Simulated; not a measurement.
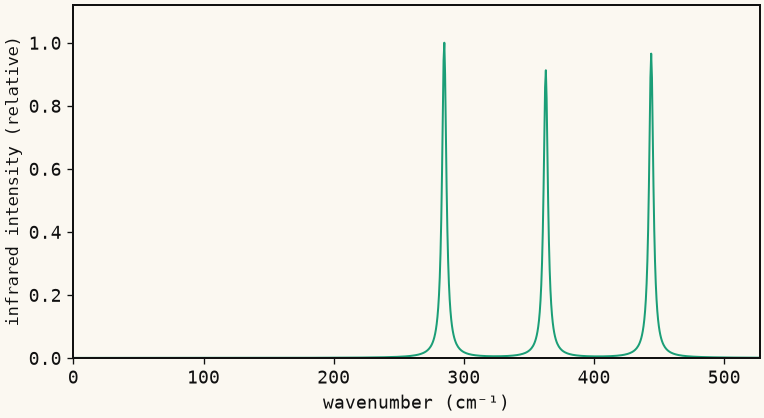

Figure. Infrared spectrum of the zone-centre phonons for ZrO₂, space group P4_2/nmc (No. 137). Lines are broadened by Lorentzians of 4 cm⁻¹ full width; the spectrum is scaled to its strongest line. These are zero-field (TO) frequencies; inactive modes don't show.

The strongest infrared line is at 284.9 cm⁻¹, followed by 443.9 (96 % of it) and 362.9 (91 % of it).

Computed with an electronic-structure code: infrared-active and silent optical phonons at the zone centre of an insulator with atoms at rest in the given cell, intensity summed over the level, zero macroscopic field, imaginary frequencies are negative, field response on a mesh refined by the program; PAW. Level: PBE, no spin polarisation.

wave cutoff 420 eV; k mesh 8×8×6; occupations fixed; pressure 35 GPa.

The given structure:
```
CELL_PARAMETERS angstrom
3.48036 0.00000 0.00000
0.00000 3.48036 0.00000
0.00000 0.00000 4.93734
ATOMIC_POSITIONS crystal
Zr 0.00000 0.00000 0.00000
Zr 0.50000 0.50000 0.50000
O 0.00000 0.50000 0.22996
O 0.00000 0.50000 0.72996
O 0.50000 0.00000 0.27004
O 0.50000 0.00000 0.77004
```

Input file:
```
crystal:
  lattice:
    - [3.4803580945, 0.0, 0.0]
    - [0.0, 3.4803580945, 0.0]
    - [0.0, 0.0, 4.9373352066]
  atoms:
    - { symbol: Zr, position: [0.0, 0.0, 0.0] }
    - { symbol: Zr, position: [0.5, 0.5, 0.5] }
    - { symbol: O, position: [0.0, 0.5, 0.2299615439] }
    - { symbol: O, position: [0.0, 0.5, 0.7299615439] }
    - { symbol: O, position: [0.5, 0.0, 0.2700384561] }
    - { symbol: O, position: [0.5, 0.0, 0.7700384561] }
basis:
  ecutwfc: 420
kpoints:
  mp_grid: { grid: [8, 8, 6] }
hamiltonian:
  xc: pbe
scf:
  occupations: { method: fixed }
output:
  eigenvalues: true
phonons:
  method: dfpt
  dielectric: true
  rigid_motions: translations
  eigenvectors: true
```

Command:
```bash
dft run input.yaml --threads 1 --pin off --max-ram 3072MiB --backend cpu --events-out ev --progress --plain --runs-dir out
```

Timing: the PBE phonon run behind this took 2.3 min of wall time on one thread of AMD EPYC 9R45 (Zen 5), with a peak memory of 1.7 GiB. The host was shared, so the time is rough. The program was a development build.
